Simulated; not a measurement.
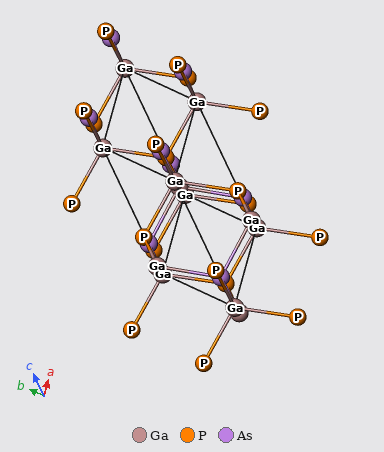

A ball-and-stick rendering, viewed slightly off an axis. One simulation cell is framed, with atoms on its boundary repeated. Every bond is drawn to its end, so some atoms lie outside the box.

Here is the input:
```yaml
crystal:
  lattice:
    - [1.9881641647, 1.147867114, 6.4980656409]
    - [-1.9881641647, 1.147867114, 6.4980656409]
    - [0.0, -2.295734233, 6.49806564]
  atoms:
    - { symbol: Ga, position: [0.9974648977, 0.9974648977, 0.9974648977] }
    - { symbol: Ga, position: [0.5026352231, 0.5026352231, 0.5026352231] }
    - { symbol: P, position: [0.6250471329, 0.6250471329, 0.6250471329] }
    - { symbol: As, position: [0.1248527363, 0.1248527363, 0.1248527363] }
basis:
  ecutwfc: 420
kpoints:
  mp_grid: { grid: [12, 12, 12] }
  band_path:
    path:
      - [[0.0, 0.0, 0.0], [-0.5, -0.5, -0.5], [-0.5, -0.18746956, -0.81253044]]
      - [[-0.18746956, 0.18746956, -0.5], [0.0, 0.0, -0.5], [0.0, 0.0, 0.0], [0.0, 0.34373478, -0.34373478]]
      - [[-0.34373478, 0.0, -0.65626522], [-0.5, 0.0, -0.5], [0.0, 0.0, 0.0]]
    npoints: 14
hamiltonian:
  xc: pbe
scf:
  occupations: { method: gaussian, width: 0.02 }
  n_extra_bands: 10
output:
  forces: true
  stress: true
  eigenvalues: true
  populations: true
  dos: { projected: true, de: 0.02, nscf_kmesh: { grid: [18, 18, 18] } }
  bader: true
  write_density: true
  write_potential: true
  elf: true
  volumetric_format: npy
```
Run as:
```sh
dft run input.yaml --threads 1 --pin off --max-ram 2560MiB --backend cpu --events-out ev --progress --plain --runs-dir out
```

Computational set-up: unnamed code, DFT PBE, scalar-relativistic, plane waves, PAW, an energy cutoff of 420 eV, a 12×12×12 sampling of the Brillouin zone, Gaussian smearing of 0.02 eV, no spin polarisation.

### What net charge does each kind of atom have (Bader)?

Ga +0.71 to +0.80 e; As -0.69 e; P -0.83 e.

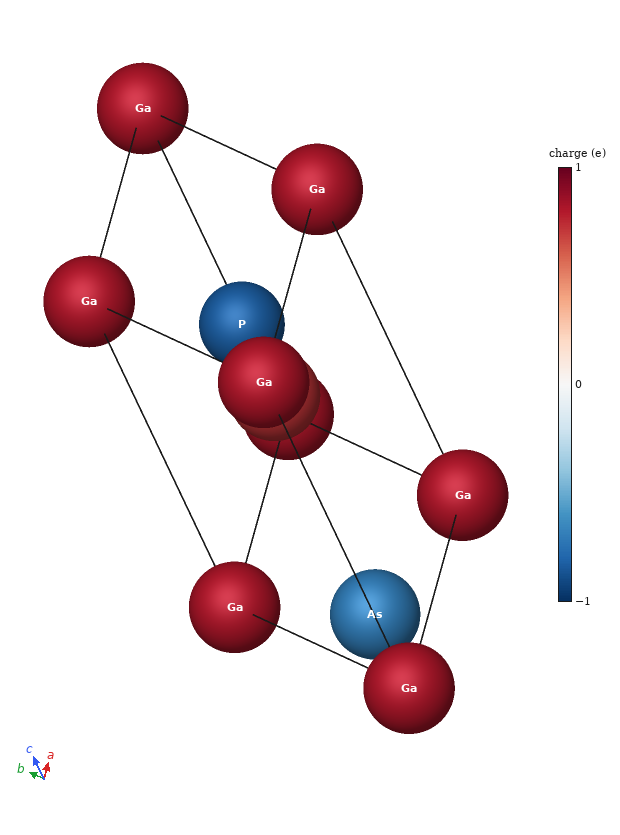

The atoms coloured by those charges.

The structure was taken from a structure listed in the Materials Project. Earlier steps of the study may have refined or changed the cell and positions. It was the input of a calculation with the program.

Timing: the PBE single point behind this (4 atoms in its input) took 4 min (wall time) on one thread of Intel Xeon Platinum 8259CL (Skylake/Cascade Lake), with a peak memory of 1.2 GiB. The host was shared with other jobs. The program was a development build.
